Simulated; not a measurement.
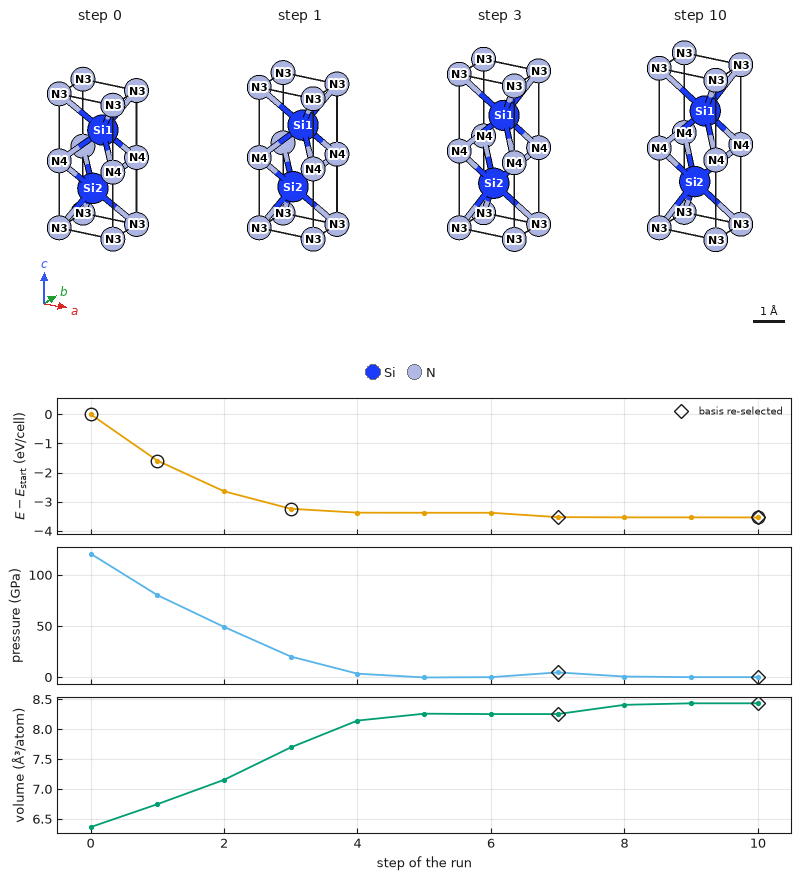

Frames of a relaxation of crystalline SiN (a generated structure, set up in P6_3/mmc) (coarse preliminary run), marked on the history of the run. A ball-and-stick model of the cell of the calculation, seen slightly off an axis.

Case: Hf → Si on all its sites, cell and atoms relaxed.

All numbers below come from an electronic-structure code, DFT PBEsol, scalar-relativistic, plane waves, PAW.

Input
```yaml
crystal:
  lattice:
    - [2.5738493316, 0.0, 0.0]
    - [-1.2869246658, 2.2290189067, 0.0]
    - [0.0, 0.0, 4.4363028547]
  atoms:
    - { symbol: Si, position: [0.6666666667, 0.3333333333, 0.75] }
    - { symbol: Si, position: [0.3333333333, 0.6666666667, 0.25] }
    - { symbol: "N", position: [0.0, 0.0, 0.0] }
    - { symbol: "N", position: [0.0, 0.0, 0.5] }
basis:
  ecutwfc: 420
kpoints:
  mp_grid: { grid: [12, 12, 4] }
hamiltonian:
  xc: pbesol
scf:
  occupations: { method: gaussian, width: 0.1 }
output:
  forces: true
  stress: true
  eigenvalues: true
relax:
  adjacent_minimum: "off"
  f_tol: 0.05
  max_steps: 60
  cell: { stress_tol: 0.5 }
```

Launched with:
```bash
dft run input.yaml --threads 1 --pin off --max-ram 2560MiB --backend cpu --events-out ev --progress --plain --runs-dir out
```

**Describe the path.**

The atoms keep their places relative to the cell (all moves are under 0.005 Å). The drawn cell changes as follows: a = b 2.574 → 2.715 Å (+5.5 %), c 4.436 → 5.283 Å (+19.1 %); the volume changes by +32.5 %. Near-neighbour distances that change, for instance: Si1–Si2 2.670 → 3.072 Å, Si1–N3 1.854 → 2.050 Å, Si1–Si1 2.574 → 2.715 Å. Among the angles between lasting bonds that change: Si1–N3–Si1 87.9° → 83.0°, Si1–N3–Si2 92.1° → 97.0°. The space group stays P6_3/mmc (No. 194). The energy falls by 3.537 eV per cell of the calculation in 8 accepted moves (10 points after the start). All forces vanish by symmetry, so only the cell relaxes. Pressure: 120.84 GPa at the start and 0.04 GPa at the end. At 2 points the geometry stayed and the basis and grid were re-selected for the new cell (energy shift of 0.149 eV per cell of the calculation at most each time). Cost: 13 s on 1 thread of Arm Neoverse V2, on a shared host, peak memory 0.31 GiB. Energy changes below include the shifts from bases selected anew. From step 0 to 1: volume +6.0 %, energy −1.587 eV per cell of the calculation. From step 1 to 3: volume +14.1 %, energy −1.652 eV per cell of the calculation. From step 3 to 10: volume +9.6 %, energy −0.298 eV per cell of the calculation.

```
step  E − E(0), meV/atom  pressure, GPa  volume, Å³/atom                      note
   0                0.00         120.84            6.363                          
   1             -396.84          80.30            6.746                          
   2             -660.03          49.19            7.154                          
   3             -809.82          20.20            7.696                          
   4             -843.32           3.43            8.145                          
   5             -844.09          -0.26            8.260                          
   6             -844.14           0.01            8.253                          
   7             -881.51           4.66            8.253  same geometry, new basis
   8             -883.55           0.64            8.408                          
   9             -883.50           0.04            8.433                          
  10             -884.21           0.04            8.433  same geometry, new basis
```
